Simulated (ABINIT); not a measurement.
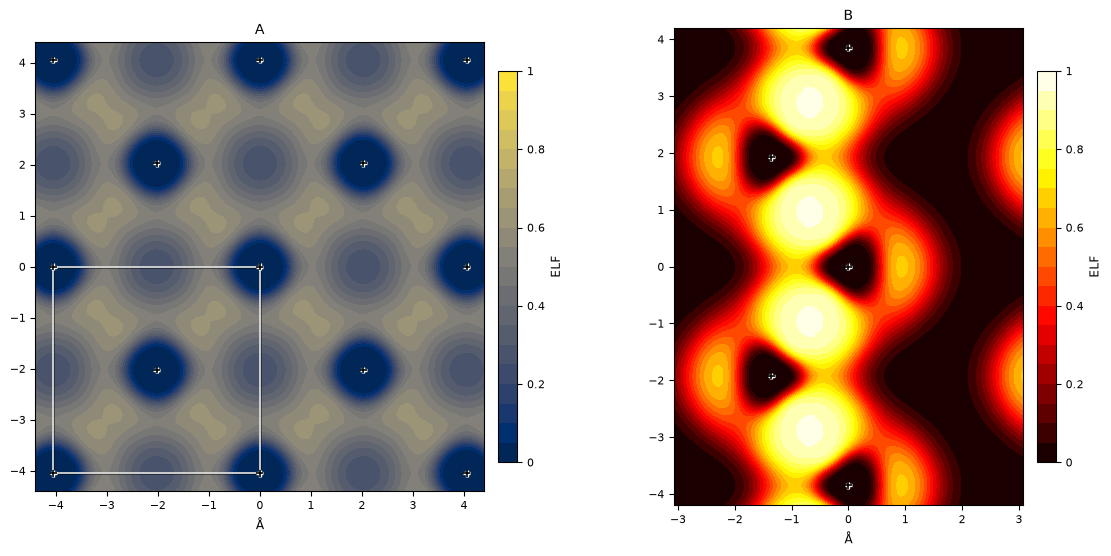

The electron localisation function of 2 systems, each on a plane through atoms (crosses mark nuclei in the plane).

Theory: ABINIT, Kohn-Sham DFT of a periodic cell, HLE16, PseudoDojo NC SR PBE v0.4.1 standard.

System 1: Si, the (101) plane of the conventional cell. Space group Fd-3m; a cell that goes back to a database of computed crystals (as listed there, or changed since), not necessarily the ambient phase; computed pressure about −14 GPa in this cell.

```xyz
8
Lattice="5.4437 0.0000 0.0000 0.0000 5.4437 0.0000 0.0000 0.0000 5.4437" Properties=species:S:1:pos:R:3 pbc="T T T"
Si    0.0000    0.0000    0.0000
Si    2.7219    2.7219    0.0000
Si    2.7219    0.0000    2.7219
Si    0.0000    2.7219    2.7219
Si    1.3609    1.3609    1.3609
Si    4.0828    4.0828    1.3609
Si    4.0828    1.3609    4.0828
Si    1.3609    4.0828    4.0828
```

System 2: Al, the (010) plane of the conventional cell. Space group Fm-3m; computed pressure about −25 GPa in this cell.

Match each panel to its system.

Answer. Panel A is system 2, Al: the plane holds Al. Al–Al (2.86 Å): the ELF peaks at about 0.60 between the atoms. Panel B is system 1, Si: the plane holds Si. Si–Si (2.36 Å): the ELF peaks at about 0.95 between the atoms (a shared electron pair).

Cost: of two timed runs behind this (HLE16 band structure), the shorter took 8.7 s of wall time and the longer 18 s, on one thread of Arm Neoverse V2 or Intel Xeon 6975P-C (Granite Rapids). Launch command: `abinit run.abi > log 2>&1`. The hosts were shared, so the times are rough.
